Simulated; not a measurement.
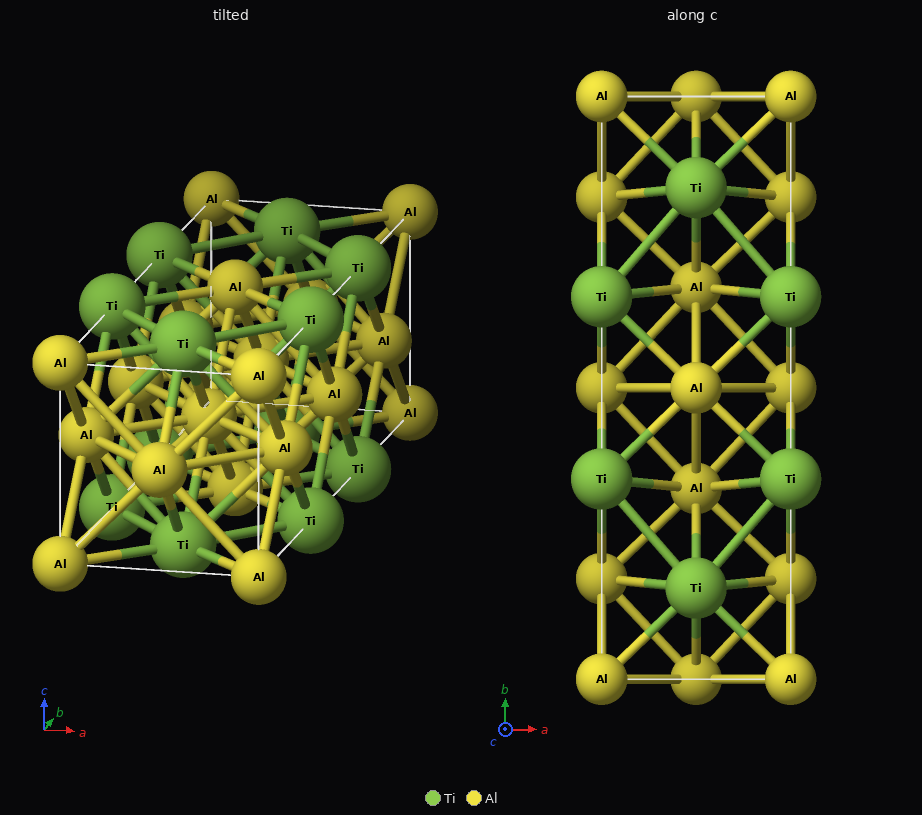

The image is a ball-and-stick drawing of a crystal, viewed slightly off an axis and along the c axis. Thin lines show the conventional unit cell, with boundary atoms drawn in all their periodic places. Cell: a = 3.91 Å, b = 12.07 Å, c = 3.99 Å, α = 90.00°, β = 90.00°, γ = 90.00°.

Provenance: a structure as deposited in the Crystallography Open Database. Earlier steps of the study may have refined or changed the cell and positions. It went into a calculation with the program.

**Caption:**

Formula: TiAl2. Its lattice is base-centred orthorhombic, its space group Cmmm (No. 65). With Z = 4, the cell contains 4 Ti, 8 Al. The coordination shell of Ti holds ten Al and two Ti (about 2.7 to 2.9 Å to Al, 3.0 Å to Ti). Al takes three kinds of site: 2a with eight Al and four Ti in a distorted cuboctahedral arrangement (about 2.8 to 2.9 Å to Al, 2.7 Å to Ti); 4j with six Ti and six Al in a distorted cuboctahedral arrangement (about 2.8 to 2.9 Å to Ti, 2.7 to 2.9 Å to Al); 2c with eight Al and four Ti in a cuboctahedral arrangement (about 2.8 to 2.9 Å to Al, 2.7 Å to Ti). The bonds build a three-dimensional framework.

The calculation used DFT r2SCAN, scalar-relativistic, plane waves, PAW, with a basis cut at 500 eV, k-points about 0.17 Å⁻¹ apart, Gaussian smearing of 0.1 eV, no spin polarisation.

**What is the electronic character?**

A metal: bands cross the Fermi level.

**What does a Bader analysis give?**

Ti +0.86 e; Al -0.47 to -0.38 e.

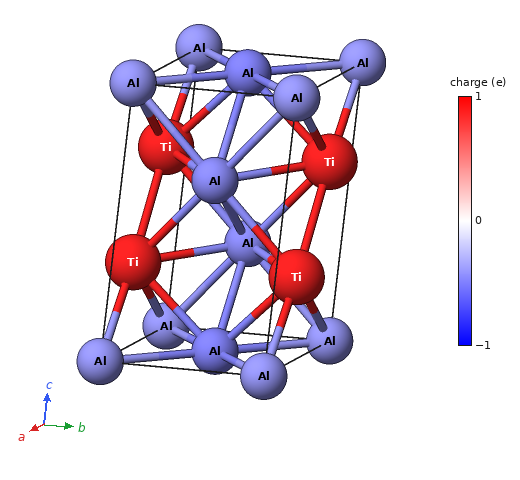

The atoms coloured by those charges. The run's cell of 6 atoms is drawn in a reduced setting, so axes and origin can differ from the first picture.

**Do the forces and the stress vanish for this geometry?**

Yes. All forces vanish to within 0.01 eV/Å. The pressure is 0.0 GPa, close to zero.

Timing: a run of the r2SCAN single point behind this (6 atoms in its input) took 4.2 min of wall time on one thread of Arm Neoverse V1, with a peak memory of 1.5 GiB. Launch command: `dft run input.yaml --threads 1 --pin off --max-ram 2560MiB --backend cpu --events-out ev --progress --plain --runs-dir out`. The host was shared with other jobs. The program was a development build.
